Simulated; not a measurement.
**Single-point calculation of C2H6P16Se**

System: C2H6P16Se (slab, 25 atoms in the cell).
Method: DFT PBE+D3(BJ), scalar-relativistic, plane waves, PAW, no spin polarisation.

The structure derives from an entry of the Crystallography Open Database. It belongs to a series of runs on one base structure; here: the whole at its places in the relaxed adsorbed structure. Figures and captions count atoms from 1; the log counts them from 0 in places.

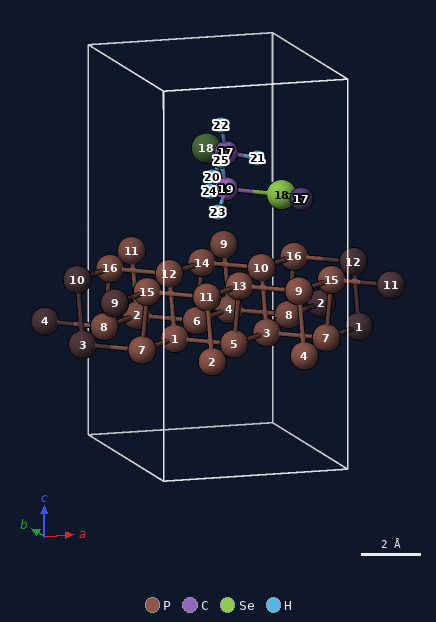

*The input geometry (ball-and-stick view of the cell of the calculation, with the vacuum cut short, seen slightly off an axis; neighbours outside the cell are drawn fainter; atoms are numbered from 1 in the order of the input).*

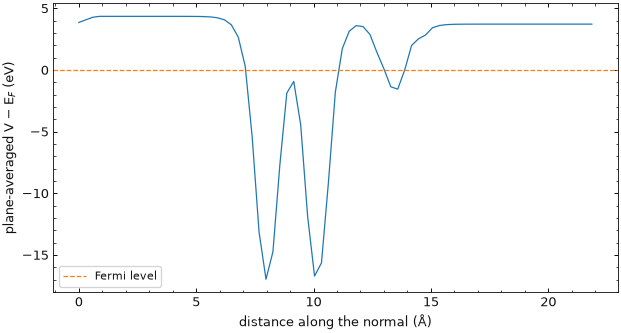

*Plane average of the electrostatic potential energy of an electron across the cell, from the Fermi level.*

The vacuum level lies 3.72 eV above the Fermi level on the upper side and 4.35 eV on the lower.

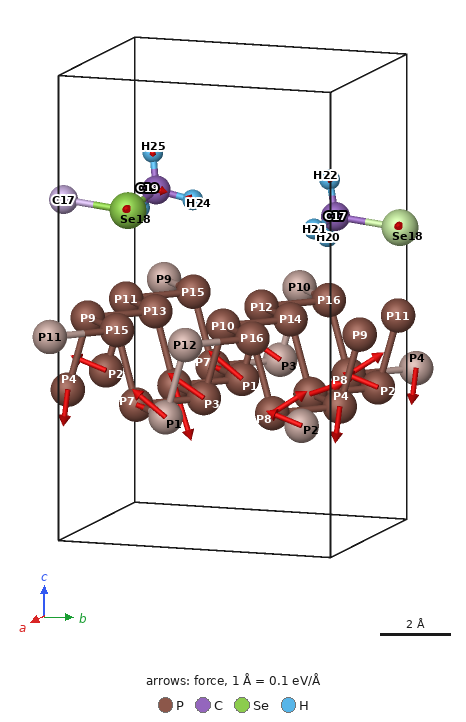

*Forces on the atoms as red arrows (ball-and-stick view of the cell of the calculation, with the vacuum cut short, seen slightly off an axis; neighbours outside the cell are drawn fainter; atoms are numbered from 1 in the order of the input); the smallest are left out.*

The largest act on P5 (0.17 eV/Å); P1, P3 (0.13 eV/Å); P6, P8 (0.12 eV/Å); P2, P4 (0.11 eV/Å), among others. The geometry is not a stationary point of this energy.

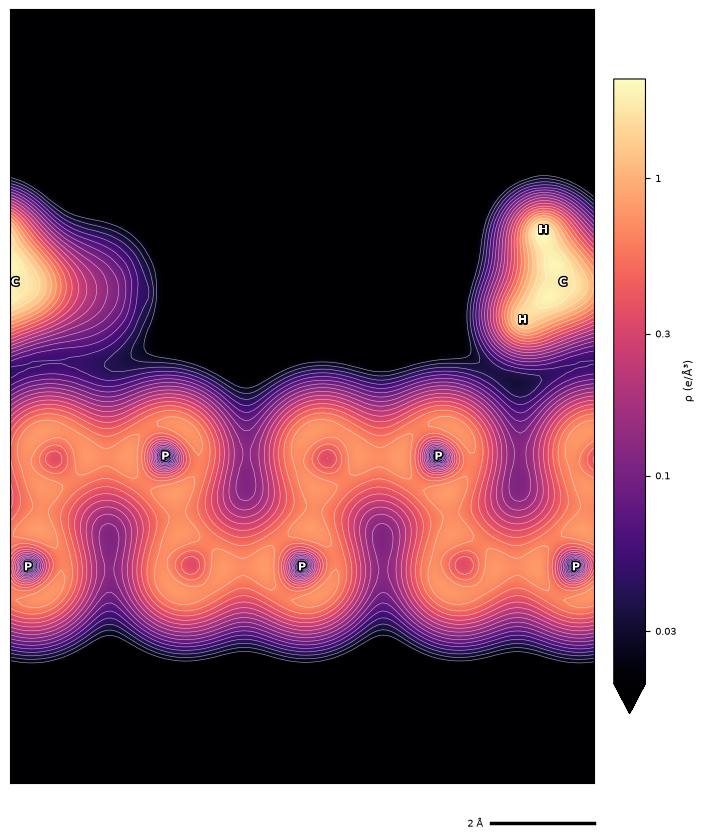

*Valence electron density on the (11̄0) plane of the calculation cell, a cut from vacuum to vacuum.*

C–H (1.10 Å): the density is about 2 e/Å³ at the midpoint. The density dies away to nearly zero in the vacuum. In a PAW calculation such maps are meaningful between the atoms, not at the nuclei.

The input and output of the run follow.

### The input
```yaml
crystal:
  lattice:
    - [6.6450486461, 0.0, 0.0]
    - [0.0, 8.3337236007, 0.0]
    - [0.0, 0.0, 22.1519549931]
  atoms:
    - { symbol: P, position: [0.25, 0.4640486018, 0.36114194] }
    - { symbol: P, position: [0.25, 0.9640486018, 0.36114194] }
    - { symbol: P, position: [0.75, 0.4640486018, 0.36114194] }
    - { symbol: P, position: [0.75, 0.9640486018, 0.36114194] }
    - { symbol: P, position: [0.5, 0.2859513982, 0.36114194] }
    - { symbol: P, position: [0.5, 0.7859513982, 0.36114194] }
    - { symbol: P, position: [0.0, 0.2859513982, 0.36114194] }
    - { symbol: P, position: [0.0, 0.7859513982, 0.36114194] }
    - { symbol: P, position: [0.749782559, 0.0372685553, 0.4582522339] }
    - { symbol: P, position: [0.7500068977, 0.5354645215, 0.4586783126] }
    - { symbol: P, position: [0.2503564317, 0.0383611944, 0.4580647319] }
    - { symbol: P, position: [0.2498477361, 0.5358500369, 0.4585409746] }
    - { symbol: P, position: [0.5009275669, 0.2157887054, 0.4580437374] }
    - { symbol: P, position: [0.4999114475, 0.7128000071, 0.458354954] }
    - { symbol: P, position: [-0.0003536654, 0.2150431317, 0.4583467354] }
    - { symbol: P, position: [-8.7735e-05, 0.7131355279, 0.4584779753] }
    - { symbol: C, position: [0.7249185304, -0.0587910717, 0.6113506598] }
    - { symbol: Se, position: [0.7123523334, 0.1748262403, 0.6012566436] }
    - { symbol: C, position: [0.4215500109, 0.1966983571, 0.6143585433] }
    - { symbol: H, position: [0.6253886517, -0.1160903348, 0.5783118516] }
    - { symbol: H, position: [0.8805743292, -0.0940256004, 0.6019547105] }
    - { symbol: H, position: [0.6837651909, -0.0920840067, 0.657551066] }
    - { symbol: H, position: [0.3413778033, 0.1129361502, 0.584716086] }
    - { symbol: H, position: [0.3816302681, 0.3199418004, 0.6019517238] }
    - { symbol: H, position: [0.3844121504, 0.1739847501, 0.6617607001] }
basis:
  ecutwfc: 420
kpoints:
  mp_grid: { grid: [3, 3, 1] }
hamiltonian:
  xc: pbe
  dispersion: d3bj
scf:
  occupations: { method: gaussian, width: 0.1 }
output:
  forces: true
  eigenvalues: true
  write_density: true
  volumetric_format: npy
efield:
  axis: 3
  dipole_correction: true
  ramp_width: 0.04
```

Launched with:
```bash
dft run input.yaml --threads 4 --pin off --max-ram 10240MiB --backend cpu --events-out ev --progress --plain --runs-dir out
```

### Log
```
Engine: dft, aarch64-unknown-linux-gnu
Pseudopotentials: kind: paw
Pseudopotential: P, paw, valence charge 5, recommended cutoff 420 eV (normal), P.paw
Pseudopotential: C, paw, valence charge 4, recommended cutoff 420 eV (normal), C.paw
Pseudopotential: Se, paw, valence charge 16, recommended cutoff 420 eV (normal), Se.paw
Pseudopotential: H, paw, valence charge 1, recommended cutoff 420 eV (normal), H.paw
Functional definition: PBE
  parameter kappa = 0.804
  parameter beta = 0.06672455060314922
  exchange = pbe_x(kappa = kappa, mu = beta*pi^2/3)
  correlation = pbe_c(beta = beta)
Crystal: 25 atoms, lattice volume = 1226.731 Å³
Basis set: ecut = 420 eV, 23923 PW (Γ), exchange–correlation on 90×120×300 points (8 copies of the dense FFT grid, shifted against one another)
Bands: 80, of which v1, the nominal top of the filled ones, is band 55 counted from 1 (54 counted from 0)
Symmetry: 1 space group operations
Space group: P1 (ITA 1), of the structure as read, at distance tolerance 1.1e-4 Å
k-points: 5 of 9 (time reversal used)
Non-local potential: P, projectors of the file, l = 0: 2, l = 1: 2, l = 2: 2
Non-local potential: C, projectors of the file, l = 0: 2, l = 1: 2, l = 2: 1
Non-local potential: Se, projectors of the file, l = 0: 2, l = 1: 2, l = 2: 3, l = 3: 1
Non-local potential: H, projectors of the file, l = 0: 2, l = 1: 1
PAW form: soft (Blöchl's): semilocal exchange-correlation on the pseudo side does not see the compensation charge
PAW one-centre angular grid: P, 110 points (default); XC on 64 Gauss nodes
PAW one-centre angular grid: C, 110 points (default); XC on 64 Gauss nodes
PAW one-centre angular grid: Se, 590 points (default); XC on 64 Gauss nodes
PAW one-centre angular grid: H, 110 points (default); XC on 64 Gauss nodes
Initial density: superposition of atomic densities (neutral atoms: chi_scale 0, normalization atom), corrected by the library's trained network
Initial wavefunctions: pseudopotential atomic-orbital guess
Functional: x = pbe(κ = 0.804, μ = 0.2195149727645171), c = pbe(β = 0.06672455060314922)
SCF iter   1: F=—  HF=-18162.153597 eV  |F-HF|=—  |Δ(HF+E_count)|=         —  Δρ=1.83e-3  dr2=5.95e-2  ethr=1.77e-3  p=0.124 e·Å  D=1.83e-2 V/Å  ΔV_dip=-0.41 eV  dr2_dipole=1.02e-3  V_vac-E_F(+/−)=3.86/4.26 eV  ⟨swp⟩=11.2  Hψ=2647  notcnv=0  defer=5
efield: sawtooth ramp at fractional position 0.9915 (placed from the atoms, in the widest stretch of the axis that holds none; the zero of the levels goes with the place), width 0.0400; the density the first Hamiltonian is built on has a dipole p = 0.124 e·Å; the dipole correction subtracts the counter field D = 1.83e-2 V/Å, which shifts the + side's vacuum level by -0.41 eV against the − side's; the planar-averaged density in the ramp window peaks in size at 7.0e-6 e/Å³
preconditioner: auto → Resta (q_TF=auto, 1.825 Å⁻¹)  ε∞=2.2  [insulator: Δε(μ)=0.388 eV  Ē_g=9.685 eV  σ=0.100 eV  W_gap=0.99  n_scr=118 (ndim 8)  ℏωp=10.6 eV  f_vac=0.629  D(μ)=0.08/eV (n_scr^D=0)  ε∞_Penn≈2.2  vacuum switching on, ρ_ref=6.8e-3 e/Å³]
SCF iter   2: F=—  HF=-18162.153296 eV  |F-HF|=—  |Δ(HF+E_count)|=   3.00e-4  Δρ=8.22e-4  dr2=1.15e-2  ethr=5.41e-5  p=0.162 e·Å  D=2.40e-2 V/Å  ΔV_dip=-0.53 eV  dr2_dipole=2.28e-4  V_vac-E_F(+/−)=3.80/4.33 eV  ⟨swp⟩=2.0  Hψ=663  notcnv=0  defer=24
SCF iter   3: F=—  HF=-18162.157898 eV  |F-HF|=—  |Δ(HF+E_count)|=   4.60e-3  Δρ=4.40e-4  dr2=1.24e-2  ethr=1.04e-5  p=0.155 e·Å  D=2.29e-2 V/Å  ΔV_dip=-0.51 eV  dr2_dipole=3.47e-3  V_vac-E_F(+/−)=3.79/4.30 eV  ⟨swp⟩=3.0  Hψ=672  notcnv=0  defer=24
SCF iter   4: F=—  HF=-18162.157676 eV  |F-HF|=—  |Δ(HF+E_count)|=   2.22e-4  Δρ=2.01e-4  dr2=1.92e-3  ethr=1.04e-5  p=0.191 e·Å  D=2.81e-2 V/Å  ΔV_dip=-0.62 eV  dr2_dipole=2.65e-4  V_vac-E_F(+/−)=3.73/4.35 eV  ⟨swp⟩=2.0  Hψ=413  notcnv=0  defer=24
SCF iter   5: F=—  HF=-18162.157922 eV  |F-HF|=—  |Δ(HF+E_count)|=   2.46e-4  Δρ=6.51e-5  dr2=9.24e-5  ethr=1.75e-6  p=0.191 e·Å  D=2.81e-2 V/Å  ΔV_dip=-0.62 eV  dr2_dipole=2.13e-6  V_vac-E_F(+/−)=3.73/4.35 eV  ⟨swp⟩=2.0  Hψ=398  notcnv=0  defer=24
SCF iter   6: F=—  HF=-18162.157789 eV  |F-HF|=—  |Δ(HF+E_count)|=   1.33e-4  Δρ=2.13e-5  dr2=7.86e-6  ethr=8.40e-8  p=0.193 e·Å  D=2.84e-2 V/Å  ΔV_dip=-0.63 eV  dr2_dipole=4.45e-8  V_vac-E_F(+/−)=3.72/4.35 eV  ⟨swp⟩=2.0  Hψ=580  notcnv=0  defer=40
SCF iter   7: F=—  HF=-18162.157792 eV  |F-HF|=—  |Δ(HF+E_count)|=   2.22e-6  Δρ=8.88e-6  dr2=2.18e-6  ethr=7.14e-9  p=0.193 e·Å  D=2.85e-2 V/Å  ΔV_dip=-0.63 eV  dr2_dipole=7.03e-9  V_vac-E_F(+/−)=3.72/4.35 eV  ⟨swp⟩=2.0  Hψ=552  notcnv=0  defer=40
SCF iter   8: F=—  HF=-18162.157792 eV  |F-HF|=—  |Δ(HF+E_count)|=   4.41e-7  Δρ=2.28e-6  dr2=1.91e-7  ethr=1.98e-9  p=0.193 e·Å  D=2.85e-2 V/Å  ΔV_dip=-0.63 eV  dr2_dipole=2.17e-9  V_vac-E_F(+/−)=3.72/4.35 eV  ⟨swp⟩=2.6  Hψ=485  notcnv=0  defer=40
SCF iter   9: F=-18162.157792 eV  HF=-18162.157792 eV  |F-HF|=5.60e-9  |Δ(HF+E_count)|=   5.35e-9  Δρ=9.32e-7  dr2=2.78e-8  ethr=9.09e-11  p=0.193 e·Å  D=2.85e-2 V/Å  ΔV_dip=-0.63 eV  dr2_dipole=4.48e-11  V_vac-E_F(+/−)=3.72/4.35 eV  ⟨swp⟩=19.2  Hψ=2621  notcnv=0
SCF 1 converged in 9 iterations: F = -18162.157792 eV  dr2 = 2.78e-8
  greatest PAW one-centre occupation: 1.000 electrons in one spin orbital (limit 2), on the Se atom at site 17 (counted from 0), in its partial waves of l = 2
SCF converged after 9 iterations
Free energy (F): -18162.157792 eV
Harris-Foulkes:  -18162.157792 eV  (|F-HF|=5.60e-9)
Internal energy: -18162.157343 eV  (E = F + TS)
E sigma→0 (E₀):  -18162.157567 eV
Entropy (-TS):   -0.000449 eV (-0.018 meV/atom)
Fermi energy:    -0.605029 eV
Dipole field:    D = 0.028489 V/Å  (p = 0.193135 e·Å, saw-weighted, corrected)
Work function:   Φ+ = 3.7200 eV   Φ− = 4.3511 eV
Levels:          The Fermi level and band energies are counted from a zero that moves with the ramp; work functions are not
--- Per-component energies (eV) ---
  E_band       = -1236.836761
  E_kinetic    = 1507.730771
  E_local      = -37917.558510  (includes V_loc(G=0)·N_el)
  E_nonlocal   = 12.873969
  E_hartree    = 18166.516138
  E_xc         = -1236.065717
  E_vxc        = -1255.901301  (∫ρ·V_xc dr)
  E_paw        = -11223.363695  (= ΣΔE_a)
  E_vpaw       = 79.664327  (= ΣTr[D̂ρ^β])
  E_aug_tail   = -0.008717  (compensation charges beyond the density's cutoff)
  E_efield     = 0.002751  (sawtooth field / dipole correction)
  E_vefield    = 3.331919  (∫n·V_field dr)
  E_ewald      = 12532.573636
  E_disp       = -4.857968  (pairwise vdW)
  E_smearing   = -0.000449  (= −TS)
  E_closure    = 0.000000  (closes the sum)
  Σ components = -18162.157792   (vs F -18162.157792, Δ=0.00e0)
--- Forces (eV/Å), atoms counted from 1 ---
  atom   1  P      0.00463363    -0.10171494     0.07794973
  atom   2  P      0.00205015    -0.10859912     0.03765467
  atom   3  P     -0.00377818    -0.11293775     0.06710853
  atom   4  P      0.00556681    -0.01214453    -0.10855187
  atom   5  P      0.01880428     0.05801531    -0.15601252
  atom   6  P      0.01857336     0.10924457     0.04309170
  atom   7  P     -0.02562449     0.06763040    -0.02913641
  atom   8  P     -0.02579573     0.09894338     0.06660987
  atom   9  P      0.00020663     0.00032797     0.00183996
  atom  10  P      0.00012153     0.00176064     0.00192119
  atom  11  P     -0.00021296    -0.00096699     0.00446216
  atom  12  P     -0.00104860     0.00089288     0.00318871
  atom  13  P      0.00143307     0.00381843    -0.00964503
  atom  14  P      0.00015232     0.00037796     0.00398151
  atom  15  P     -0.00074746    -0.00007966    -0.00622635
  atom  16  P      0.00044387    -0.00064106    -0.00027110
  atom  17  C      0.00893783    -0.00186614     0.00419105
  atom  18  Se    -0.01857252    -0.01877122     0.00881386
  atom  19  C     -0.00699945     0.03320211    -0.00537081
  atom  20  H      0.00237741     0.00264809     0.00079590
  atom  21  H      0.00518739    -0.00851233    -0.00036189
  atom  22  H      0.00469179     0.00909350    -0.00632269
  atom  23  H      0.00306572     0.00071976     0.00341337
  atom  24  H     -0.00084524    -0.02293432     0.00912567
  atom  25  H      0.00737505     0.00248534    -0.01228574
  max |Σ_I F_I| component: 3.65e-5 eV/Å
--- Band table (eV; the first three rows and the last of 5) ---
  k-point 0: bands = ["-48.8815", "-48.8790", "-48.6922", "-48.6200", "-48.5814", "-16.4388", "-16.2110", "-14.9725", "-14.9286", "-14.0543", "-13.6038", "-13.5856", "-13.5720", "-13.0050", "-12.9889", "-11.8858", "-10.8357", "-10.8314", "-10.6011", "-10.5964", "-9.8869", "-9.8706", "-9.6814", "-7.5308", "-7.3946", "-7.0429", "-6.8649", "-6.8099", "-6.3688", "-6.3490", "-6.1600", "-6.1483", "-5.9071", "-5.5383", "-5.5360", "-5.3936", "-5.1835", "-4.8108", "-4.5842", "-4.3590", "-4.3311", "-3.7313", "-3.7287", "-3.7176", "-3.6701", "-3.1593", "-3.1516", "-3.1055", "-2.9467", "-2.7000", "-2.6633", "-2.0179", "-1.6824", "-1.5878", "-0.9240", "-0.4216", "0.3381", "0.4560", "0.4580", "0.5938", "0.6104", "0.9493", "1.0002", "1.3235", "1.4062", "1.6501", "1.9854", "1.9870", "2.1335", "2.2367", "2.3093", "2.4165", "2.6032", "2.7127", "2.9921", "3.2425", "3.3599", "3.6955", "3.9387", "4.1320"]
  k-point 1: bands = ["-48.8815", "-48.8790", "-48.6922", "-48.6200", "-48.5814", "-16.2907", "-16.1824", "-15.7218", "-14.1485", "-14.0532", "-13.6933", "-13.4670", "-13.4533", "-13.1822", "-13.1680", "-11.8852", "-10.7188", "-10.7162", "-10.6119", "-10.6078", "-10.4232", "-10.1357", "-8.7613", "-7.6176", "-7.3958", "-7.3123", "-7.0390", "-6.8222", "-6.4994", "-6.4902", "-5.9909", "-5.9894", "-5.5185", "-5.4661", "-5.4249", "-5.3462", "-5.1917", "-5.0551", "-4.6650", "-4.5177", "-4.4670", "-4.4247", "-4.2560", "-3.6317", "-3.2166", "-2.9944", "-2.9676", "-2.7409", "-2.6984", "-2.6800", "-2.6620", "-2.1097", "-1.9936", "-1.6474", "-0.8047", "0.2383", "0.3254", "0.3511", "0.5588", "0.6897", "0.7354", "1.3447", "1.4980", "1.5437", "1.6135", "1.7585", "2.0121", "2.1039", "2.2505", "2.3695", "2.4341", "2.4588", "2.4821", "2.4952", "2.8316", "2.9160", "3.3310", "3.5167", "3.6131", "3.6420"]
  k-point 2: bands = ["-48.8815", "-48.8790", "-48.6922", "-48.6200", "-48.5814", "-16.2383", "-16.0780", "-15.1251", "-14.6658", "-14.6209", "-14.0616", "-13.8025", "-13.7633", "-13.2637", "-12.2579", "-11.8872", "-11.6723", "-10.1198", "-9.9381", "-9.9235", "-9.7248", "-9.7110", "-8.4025", "-7.5001", "-7.4272", "-7.1758", "-7.1400", "-7.0068", "-6.8049", "-6.6038", "-6.0615", "-6.0266", "-5.9568", "-5.7752", "-5.7125", "-5.6591", "-5.6112", "-5.3774", "-4.7821", "-4.6348", "-4.6045", "-4.4588", "-4.2090", "-4.1644", "-3.6229", "-3.4647", "-2.9862", "-2.9565", "-2.8869", "-2.8509", "-2.1893", "-2.0393", "-1.9003", "-1.7069", "-1.1440", "-0.1458", "-0.1254", "0.7642", "1.0011", "1.2613", "1.6673", "1.6951", "1.8534", "1.8780", "1.9374", "2.1643", "2.2671", "2.4125", "2.4570", "2.4853", "2.9022", "2.9411", "3.1540", "3.1655", "3.2552", "3.5907", "3.6537", "3.7613", "3.7883", "3.8945"]
  k-point 4: bands = ["-48.8815", "-48.8790", "-48.6922", "-48.6200", "-48.5814", "-16.2287", "-15.9118", "-15.4054", "-14.9588", "-14.4852", "-14.0592", "-13.8401", "-13.3654", "-13.0450", "-12.4943", "-11.8897", "-11.3871", "-10.7593", "-10.3489", "-10.3124", "-9.0870", "-8.6145", "-8.5478", "-7.5553", "-7.4453", "-7.4036", "-7.2740", "-7.0066", "-6.8698", "-6.7933", "-6.4184", "-6.3832", "-6.2624", "-6.0158", "-5.7326", "-5.3795", "-5.2346", "-4.9756", "-4.8299", "-4.4776", "-4.2935", "-4.2731", "-4.1890", "-3.9197", "-3.8930", "-3.3570", "-3.2482", "-3.1982", "-2.4877", "-2.2935", "-2.1921", "-2.1037", "-2.0075", "-1.9376", "-1.5874", "0.3767", "0.6868", "0.8912", "0.9767", "1.0514", "1.1261", "1.2846", "1.4598", "1.5402", "2.1009", "2.1312", "2.2467", "2.3764", "2.8245", "2.8962", "2.9762", "2.9982", "3.1327", "3.1821", "3.3503", "3.4103", "3.4929", "3.5903", "3.6482", "3.7369"]
```

### Results in brief

- outcome: converged
- electrons treated: 110
- free energy: −18162.1578 eV
- work function, top face: 3.72 eV
- work function, bottom face: 4.35 eV
- Fermi energy: −0.605 eV
- gap on the k-point mesh: 0.38 eV
- work function (upper face): 3.72 eV
- largest force (length of the vector): 0.168 eV/Å
- hardware: 4 threads of Arm Neoverse V2, 24 GiB of memory available, shared host
- wall time: 13 s (CPU time 50 s)
- peak memory: 2.1 GiB
